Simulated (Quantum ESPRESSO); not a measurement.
Run report: BaTiO₃, single-point calculation

- system: BaTiO₃ (P4mm, 5 atoms in the cell)
- method: Kohn-Sham DFT of a periodic cell, PBE, SG15 PBE 1.2, no spin polarisation (Quantum ESPRESSO 7.5)

The structure derives from an entry of the Crystallography Open Database.

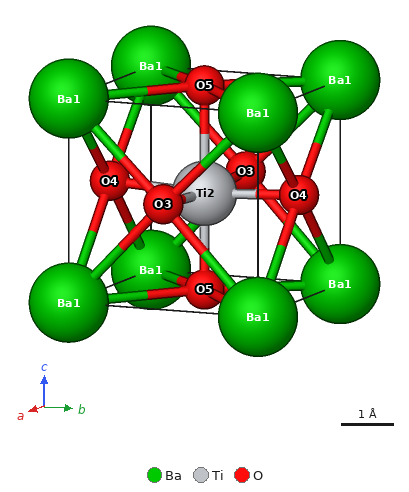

Fig. 1: The structure as given in the input (ball-and-stick view of the cell of the calculation, seen slightly off an axis; atoms are numbered from 1 in the order of the input).

Input file:
```
&CONTROL
  calculation = 'scf'
  prefix = 'pwscf'
  outdir = './tmp'
  pseudo_dir = './pseudo'
  tprnfor = .true.
  tstress = .true.
  disk_io = 'nowf'
/
&SYSTEM
  ibrav = 0
  nat = 5
  ntyp = 3
  ecutwfc = 70
  nbnd = 28
  occupations = 'smearing'
  smearing = 'mp'
  degauss = 0.00999582
/
&ELECTRONS
  conv_thr = 1d-09
  electron_maxstep = 120
  mixing_beta = 0.5
/
ATOMIC_SPECIES
Ba   137.3270 Ba_ONCV_PBE-1.2.upf
Ti    47.8670 Ti_ONCV_PBE-1.2.upf
O     15.9990 O_ONCV_PBE-1.2.upf
CELL_PARAMETERS angstrom
   3.9998000000    0.0000000000    0.0000000000
   0.0000000000    3.9998000000    0.0000000000
   0.0000000000    0.0000000000    4.0180000000
ATOMIC_POSITIONS crystal
Ba     0.0000000000    0.0000000000    0.0000000000
Ti     0.5000000000    0.5000000000    0.4900000000
O      0.0000000000    0.5000000000    0.5170000000
O      0.5000000000    0.0000000000    0.5170000000
O      0.5000000000    0.5000000000    0.0190000000
K_POINTS automatic
5 5 5 0 0 0
```

Launch command:
```bash
OMP_NUM_THREADS=1 pw.x -in pw.in > pw.out
```

What the program printed:
```
This program is part of the open-source Quantum ESPRESSO suite
     for quantum simulation of materials; please cite
         "P. Giannozzi et al., J. Phys.:Condens. Matter 21 395502 (2009);
         "P. Giannozzi et al., J. Phys.:Condens. Matter 29 465901 (2017);
         "P. Giannozzi et al., J. Chem. Phys. 152 154105 (2020);
          URL
     in publications or presentations arising from this work. More details at

     Message from routine setup:
     using ibrav=0 with symmetry is DISCOURAGED, use correct ibrav instead

     G-vector sticks info
     --------------------
     sticks:   dense  smooth     PW     G-vecs:    dense   smooth      PW
     Sum        1281    1281    357                34353    34353    5225

     Using Slab Decomposition

     bravais-lattice index     =            0
     lattice parameter (alat)  =       7.5585  a.u.
     unit-cell volume          =     433.7935 (a.u.)^3
     number of atoms/cell      =            5
     number of atomic types    =            3
     number of electrons       =        40.00
     number of Kohn-Sham states=           28
     kinetic-energy cutoff     =      70.0000  Ry
     charge density cutoff     =     280.0000  Ry
     scf convergence threshold =      1.0E-09
     mixing beta               =       0.5000
     number of iterations used =            8  plain     mixing
     Exchange-correlation= PBE
                           (   1   4   3   4   0   0   0)

     celldm(1)=   7.558527  celldm(2)=   0.000000  celldm(3)=   0.000000
     celldm(4)=   0.000000  celldm(5)=   0.000000  celldm(6)=   0.000000

     crystal axes: (cart. coord. in units of alat)
               a(1) = (   1.000000   0.000000   0.000000 )
               a(2) = (   0.000000   1.000000   0.000000 )
               a(3) = (   0.000000   0.000000   1.004550 )

     reciprocal axes: (cart. coord. in units 2 pi/alat)
               b(1) = (  1.000000  0.000000  0.000000 )
               b(2) = (  0.000000  1.000000  0.000000 )
               b(3) = (  0.000000  0.000000  0.995470 )

     PseudoPot. # 1 for Ba read from file:
     Ba_ONCV_PBE-1.2.upf
     Pseudo is Norm-conserving, Zval = 10.0
     Generated using ONCVPSP code by D. R. Hamann
     Using radial grid of  602 points,  8 beta functions with:
                l(1) =   0
                l(2) =   0
                l(3) =   1
                l(4) =   1
                l(5) =   2
                l(6) =   2
                l(7) =   3
                l(8) =   3

     PseudoPot. # 2 for Ti read from file:
     Ti_ONCV_PBE-1.2.upf
     Pseudo is Norm-conserving, Zval = 12.0
     Generated using ONCVPSP code by D. R. Hamann
     Using radial grid of  602 points,  6 beta functions with:
                l(1) =   0
                l(2) =   0
                l(3) =   1
                l(4) =   1
                l(5) =   2
                l(6) =   2

     PseudoPot. # 3 for O  read from file:
     O_ONCV_PBE-1.2.upf
     Pseudo is Norm-conserving, Zval =  6.0
     Generated using ONCVPSP code by D. R. Hamann
     Using radial grid of  602 points,  4 beta functions with:
                l(1) =   0
                l(2) =   0
                l(3) =   1
                l(4) =   1

     atomic species   valence    mass     pseudopotential
     Ba               10.00   137.32700     Ba( 1.00)
     Ti               12.00    47.86700     Ti( 1.00)
     O                 6.00    15.99900     O ( 1.00)

      8 Sym. Ops. (no inversion) found

   Cartesian axes

     site n.     atom                  positions (alat units)
         1        Ba     tau(   1) = (   0.0000000   0.0000000   0.0000000  )
         2        Ti     tau(   2) = (   0.5000000   0.5000000   0.4922296  )
         3        O      tau(   3) = (   0.0000000   0.5000000   0.5193525  )
         4        O      tau(   4) = (   0.5000000   0.0000000   0.5193525  )
         5        O      tau(   5) = (   0.5000000   0.5000000   0.0190865  )

     number of k points=    18  Methfessel-Paxton smearing, width (Ry)=  0.0100
                       cart. coord. in units 2pi/alat
        k(    1) = (   0.0000000   0.0000000   0.0000000), wk =   0.0160000
        k(    2) = (   0.0000000   0.0000000   0.1990941), wk =   0.0320000
        k(    3) = (   0.0000000   0.0000000   0.3981882), wk =   0.0320000
        k(    4) = (   0.0000000   0.2000000   0.0000000), wk =   0.0640000
        k(    5) = (   0.0000000   0.2000000   0.1990941), wk =   0.1280000
        k(    6) = (   0.0000000   0.2000000   0.3981882), wk =   0.1280000
        k(    7) = (   0.0000000   0.4000000   0.0000000), wk =   0.0640000
        k(    8) = (   0.0000000   0.4000000   0.1990941), wk =   0.1280000
        k(    9) = (   0.0000000   0.4000000   0.3981882), wk =   0.1280000
        k(   10) = (   0.2000000   0.2000000   0.0000000), wk =   0.0640000
        k(   11) = (   0.2000000   0.2000000   0.1990941), wk =   0.1280000
        k(   12) = (   0.2000000   0.2000000   0.3981882), wk =   0.1280000
        k(   13) = (   0.2000000   0.4000000   0.0000000), wk =   0.1280000
        k(   14) = (   0.2000000   0.4000000   0.1990941), wk =   0.2560000
        k(   15) = (   0.2000000   0.4000000   0.3981882), wk =   0.2560000
        k(   16) = (   0.4000000   0.4000000   0.0000000), wk =   0.0640000
        k(   17) = (   0.4000000   0.4000000   0.1990941), wk =   0.1280000
        k(   18) = (   0.4000000   0.4000000   0.3981882), wk =   0.1280000

     Dense  grid:    34353 G-vectors     FFT dimensions: (  45,  45,  45)

     Initial potential from superposition of free atoms

     starting charge      39.4956, renormalised to      40.0000
     Starting wfcs are random

     Self-consistent Calculation

     iteration #  1     ecut=    70.00 Ry     beta= 0.50
     Davidson diagonalization with overlap
     ethr =  1.00E-02,  avg # of iterations = 11.7

     total energy              =    -262.76122162 Ry
     estimated scf accuracy    <       1.61666312 Ry

     iteration #  2     ecut=    70.00 Ry     beta= 0.50
     Davidson diagonalization with overlap
     ethr =  4.04E-03,  avg # of iterations =  5.3

     total energy              =    -262.54604203 Ry
     estimated scf accuracy    <       3.95852935 Ry

     iteration #  3     ecut=    70.00 Ry     beta= 0.50
     Davidson diagonalization with overlap
     ethr =  4.04E-03,  avg # of iterations =  2.0

     total energy              =    -263.40210499 Ry
     estimated scf accuracy    <       0.25512651 Ry

     iteration #  4     ecut=    70.00 Ry     beta= 0.50
     Davidson diagonalization with overlap
     ethr =  6.38E-04,  avg # of iterations =  1.6

     total energy              =    -263.37083785 Ry
     estimated scf accuracy    <       0.09125440 Ry

     iteration #  5     ecut=    70.00 Ry     beta= 0.50
     Davidson diagonalization with overlap
     ethr =  2.28E-04,  avg # of iterations =  2.1

     total energy              =    -263.39429767 Ry
     estimated scf accuracy    <       0.01423087 Ry

     iteration #  6     ecut=    70.00 Ry     beta= 0.50
     Davidson diagonalization with overlap
     ethr =  3.56E-05,  avg # of iterations =  5.2

     total energy              =    -263.39560454 Ry
     estimated scf accuracy    <       0.00115995 Ry

     iteration #  7     ecut=    70.00 Ry     beta= 0.50
     Davidson diagonalization with overlap
     ethr =  2.90E-06,  avg # of iterations =  7.7

     total energy              =    -263.39630905 Ry
     estimated scf accuracy    <       0.00022492 Ry

     iteration #  8     ecut=    70.00 Ry     beta= 0.50
     Davidson diagonalization with overlap
     ethr =  5.62E-07,  avg # of iterations =  1.4

     total energy              =    -263.39631065 Ry
     estimated scf accuracy    <       0.00006669 Ry

     iteration #  9     ecut=    70.00 Ry     beta= 0.50
     Davidson diagonalization with overlap
     ethr =  1.67E-07,  avg # of iterations =  1.2

     total energy              =    -263.39631238 Ry
     estimated scf accuracy    <       0.00001039 Ry

     iteration # 10     ecut=    70.00 Ry     beta= 0.50
     Davidson diagonalization with overlap
     ethr =  2.60E-08,  avg # of iterations =  2.7

     total energy              =    -263.39631499 Ry
     estimated scf accuracy    <       0.00000013 Ry

     iteration # 11     ecut=    70.00 Ry     beta= 0.50
     Davidson diagonalization with overlap
     ethr =  3.30E-10,  avg # of iterations =  5.6

     total energy              =    -263.39631529 Ry
     estimated scf accuracy    <       0.00000001 Ry

     iteration # 12     ecut=    70.00 Ry     beta= 0.50
     Davidson diagonalization with overlap
     ethr =  3.03E-11,  avg # of iterations =  2.1

     total energy              =    -263.39631529 Ry
     estimated scf accuracy    <          1.5E-09 Ry

     iteration # 13     ecut=    70.00 Ry     beta= 0.50
     Davidson diagonalization with overlap
     ethr =  3.83E-12,  avg # of iterations =  3.1

     End of self-consistent calculation

          k = 0.0000 0.0000 0.0000 (  4345 PWs)   bands (ev):

   -46.2148 -22.4569 -22.4288 -22.4288 -14.3612  -6.5342  -5.8915  -5.8347
     0.4391   0.4391   0.4405   7.9967   8.0086   8.0086   9.0690   9.0690
     9.1577  10.0416  10.0545  10.0545  12.1847  12.3950  12.3950  14.4182
    14.5137  15.4226  15.4880  17.7018

          k = 0.0000 0.0000 0.1991 (  4276 PWs)   bands (ev):

   -46.2145 -22.4744 -22.4281 -22.4281 -14.3213  -6.5580  -5.8573  -5.8234
     0.4939   0.4939   0.5890   7.3859   7.8953   7.8953   8.7341   8.7341
     8.8740   9.3223   9.8959   9.8959  12.2285  12.9877  12.9877  14.4173
    15.3493  16.0760  16.1812  18.6222

          k = 0.0000 0.0000 0.3982 (  4268 PWs)   bands (ev):

   -46.2139 -22.5025 -22.4270 -22.4270 -14.2553  -6.7053  -5.8054  -5.6686
     0.5866   0.5866   0.8250   6.4462   7.6148   7.6148   8.4265   8.4265
     8.4810   8.5273   9.6733   9.6733  12.3018  13.8171  13.8171  14.4183
    16.2935  17.2062  17.6179  18.6343

          k = 0.0000 0.2000 0.0000 (  4282 PWs)   bands (ev):

   -46.2144 -22.4562 -22.4470 -22.4280 -14.3199  -6.5775  -5.8687  -5.7896
     0.4967   0.4973   0.5809   7.4132   7.8970   7.8984   8.6887   8.7703
     8.9070   9.3444   9.7743   9.8689  12.4288  12.8641  12.8995  14.4885
    15.3137  16.1068  16.1641  18.6114

          k = 0.0000 0.2000 0.1991 (  4284 PWs)   bands (ev):

   -46.2141 -22.4736 -22.4461 -22.4274 -14.2849  -6.5193  -5.8714  -5.7877
     0.4308   0.5562   0.7010   7.1325   7.5016   7.8469   8.0688   8.4415
     8.9895   9.2197   9.5469   9.7782  12.8578  13.0373  13.2051  14.8568
    15.8514  16.5883  16.8505  18.7679

          k = 0.0000 0.2000 0.3982 (  4284 PWs)   bands (ev):

   -46.2136 -22.5014 -22.4448 -22.4263 -14.2271  -6.5452  -5.7881  -5.7322
     0.4901   0.6564   0.7166   6.3824   7.1415   7.4941   7.6387   8.1260
     8.7854   9.2447   9.2532   9.6177  12.9282  13.8271  13.8559  14.9517
    16.7892  17.5401  18.2729  19.1535

          k = 0.0000 0.4000 0.0000 (  4266 PWs)   bands (ev):

   -46.2139 -22.4763 -22.4550 -22.4269 -14.2514  -6.7388  -5.8461  -5.5859
     0.5923   0.5959   0.8052   6.5034   7.6004   7.6291   8.2788   8.4971
     8.5233   8.6715   9.4516   9.5528  12.4958  13.7489  13.7739  14.4809
    16.1814  17.2552  17.6230  18.6440

          k = 0.0000 0.4000 0.1991 (  4286 PWs)   bands (ev):

   -46.2136 -22.4752 -22.4720 -22.4263 -14.2246  -6.5738  -5.8305  -5.6559
     0.4976   0.6623   0.7011   6.4277   7.2003   7.4097   7.6032   8.2179
     8.7908   9.1337   9.1867   9.6254  13.0462  13.7635  13.8615  14.9749
    16.6932  17.5654  18.2906  19.1662

          k = 0.0000 0.4000 0.3982 (  4291 PWs)   bands (ev):

   -46.2130 -22.4995 -22.4734 -22.4252 -14.1806  -6.2836  -5.8418  -5.7429
     0.4071   0.5021   0.7758   6.1986   6.4662   6.7007   7.6054   7.7645
     8.7430   9.2006   9.4138  10.0770  13.7761  13.8477  14.1875  15.2173
    17.7033  18.1557  18.5410  19.7846

          k = 0.2000 0.2000 0.0000 (  4282 PWs)   bands (ev):

   -46.2141 -22.4556 -22.4464 -22.4458 -14.2835  -6.5394  -5.8191  -5.8162
     0.4248   0.5553   0.7022   7.1293   7.5502   7.8572   8.0956   8.4659
     8.7816   9.1905   9.6519   9.8204  12.8300  13.0022  13.1829  14.9006
    15.8410  16.6284  16.8145  18.7642

          k = 0.2000 0.2000 0.1991 (  4279 PWs)   bands (ev):

   -46.2138 -22.4727 -22.4456 -22.4450 -14.2522  -6.4391  -5.8445  -5.7896
     0.3727   0.3818   0.8660   6.8613   7.4667   7.5053   8.1144   8.1396
     8.3222   9.4634   9.6009   9.6570  13.1953  13.2841  13.2983  15.8285
    15.8447  17.1282  17.1620  18.5113

          k = 0.2000 0.2000 0.3982 (  4306 PWs)   bands (ev):

   -46.2133 -22.5003 -22.4442 -22.4439 -14.2005  -6.3808  -5.7677  -5.7459
     0.2849   0.4373   0.7685   6.3470   6.9765   7.4281   7.5297   7.9445
     8.4155   9.3752   9.5281   9.5556  13.3270  13.8956  13.9382  15.7972
    16.9493  17.8941  18.2739  19.0091

          k = 0.2000 0.4000 0.0000 (  4292 PWs)   bands (ev):

   -46.2135 -22.4752 -22.4544 -22.4447 -14.2234  -6.5850  -5.8118  -5.6590
     0.4867   0.6550   0.7066   6.4222   7.2525   7.4101   7.6462   8.1798
     8.6696   9.0086   9.3672   9.6799  12.9534  13.7803  13.8524  14.9674
    16.7272  17.5826  18.2732  19.1703

          k = 0.2000 0.4000 0.1991 (  4299 PWs)   bands (ev):

   -46.2132 -22.4742 -22.4713 -22.4440 -14.1981  -6.4156  -5.7857  -5.6868
     0.2921   0.4223   0.7679   6.3729   7.0588   7.4170   7.4999   7.9317
     8.3314   9.3104   9.5253   9.6148  13.3568  13.8912  13.9321  15.8044
    16.8807  17.9196  18.2739  18.9398

          k = 0.2000 0.4000 0.3982 (  4303 PWs)   bands (ev):

   -46.2127 -22.4987 -22.4725 -22.4428 -14.1566  -6.1110  -5.7901  -5.7049
     0.1735   0.1970   0.5389   6.1964   6.6408   6.9473   7.5223   7.8481
     8.0467   9.4930   9.6502  10.0632  13.9776  14.0163  14.2664  16.2422
    17.6495  18.1022  18.5633  18.8764

          k = 0.4000 0.4000 0.0000 (  4292 PWs)   bands (ev):

   -46.2130 -22.4735 -22.4732 -22.4532 -14.1772  -6.3333  -5.7823  -5.7408
     0.3941   0.4854   0.7755   6.1947   6.5495   6.6700   7.6715   7.7557
     8.6852   9.1572   9.3428  10.1519  13.7617  13.8277  14.1957  15.1382
    17.7316  18.1701  18.5585  19.7455

          k = 0.4000 0.4000 0.1991 (  4300 PWs)   bands (ev):

   -46.2127 -22.4727 -22.4724 -22.4700 -14.1545  -6.1565  -5.7308  -5.7112
     0.1750   0.1802   0.5375   6.1973   6.6722   6.9634   7.5581   7.8419
     8.0022   9.4395   9.5798  10.1419  13.9893  14.0216  14.2687  16.1477
    17.7088  18.1169  18.5755  18.8335

          k = 0.4000 0.4000 0.3982 (  4302 PWs)   bands (ev):

   -46.2122 -22.4972 -22.4712 -22.4711 -14.1172  -5.8306  -5.6858  -5.6427
    -0.1492  -0.1386   0.0597   6.0603   6.6593   6.6788   7.6005   7.9098
     7.9246   9.9887  10.0223  10.1492  14.3808  14.3943  14.4090  17.1903
    17.4086  17.6829  17.9308  18.1134

     the Fermi energy is    11.4810 ev

!    total energy              =    -263.39631529 Ry
     estimated scf accuracy    <          6.6E-10 Ry
     smearing contrib. (-TS)   =       0.00000000 Ry
     internal energy E=F+TS    =    -263.39631529 Ry

     The total energy is F=E-TS. E is the sum of the following terms:
     one-electron contribution =     -72.31161327 Ry
     hartree contribution      =      58.96797366 Ry
     xc contribution           =     -43.05271522 Ry
     ewald contribution        =    -206.99996046 Ry

     convergence has been achieved in  13 iterations

     Forces acting on atoms (cartesian axes, Ry/au):

     atom    1 type  1   force =     0.00000000    0.00000000    0.00130233
     atom    2 type  2   force =     0.00000000    0.00000000   -0.00495286
     atom    3 type  3   force =     0.00000000    0.00000000   -0.00350180
     atom    4 type  3   force =     0.00000000    0.00000000   -0.00350180
     atom    5 type  3   force =     0.00000000    0.00000000    0.01065413

     Total force =     0.012816     Total SCF correction =     0.000003

     Computing stress (Cartesian axis) and pressure

          total   stress  (Ry/bohr**3)                   (kbar)     P=       -6.25
  -0.00006282   0.00000000   0.00000000           -9.24        0.00        0.00
   0.00000000  -0.00006282   0.00000000            0.00       -9.24        0.00
   0.00000000   0.00000000  -0.00000174            0.00        0.00       -0.26

=------------------------------------------------------------------------------=
   JOB DONE.
=------------------------------------------------------------------------------=
```

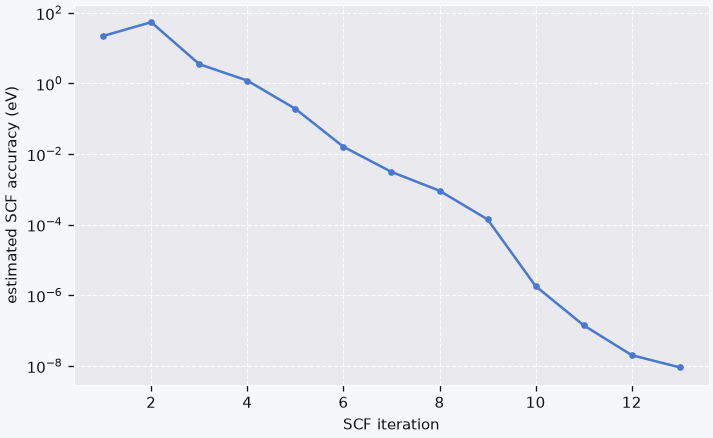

Fig. 2: Convergence of the self-consistent field: estimated SCF accuracy against the iteration. The field takes 13 iterations in all.

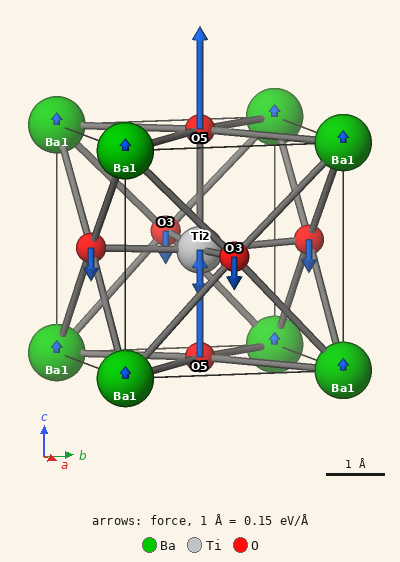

Fig. 3: Forces on the atoms as blue arrows (ball-and-stick view of the cell of the calculation, seen slightly off an axis; atoms are numbered from 1 in the order of the input). The largest act on O5 (0.27 eV/Å); Ti2 (0.13 eV/Å); O3, O4 (0.09 eV/Å). The geometry is not a stationary point of this energy.

Results in brief:

- outcome: converged
- space group (tolerance 0.01 Å): P4mm (99)
- electrons treated: 40
- free energy: −3583.6894 eV
- Fermi energy: 11.481 eV
- gap on the k-point mesh: 2.03 eV
- pressure: −0.62 GPa
- largest force (length of the vector): 0.274 eV/Å
- hardware: 1 thread of Arm Neoverse V1, 24 GiB of memory available, shared host
- wall time: 57 s
- peak memory: 0.12 GiB
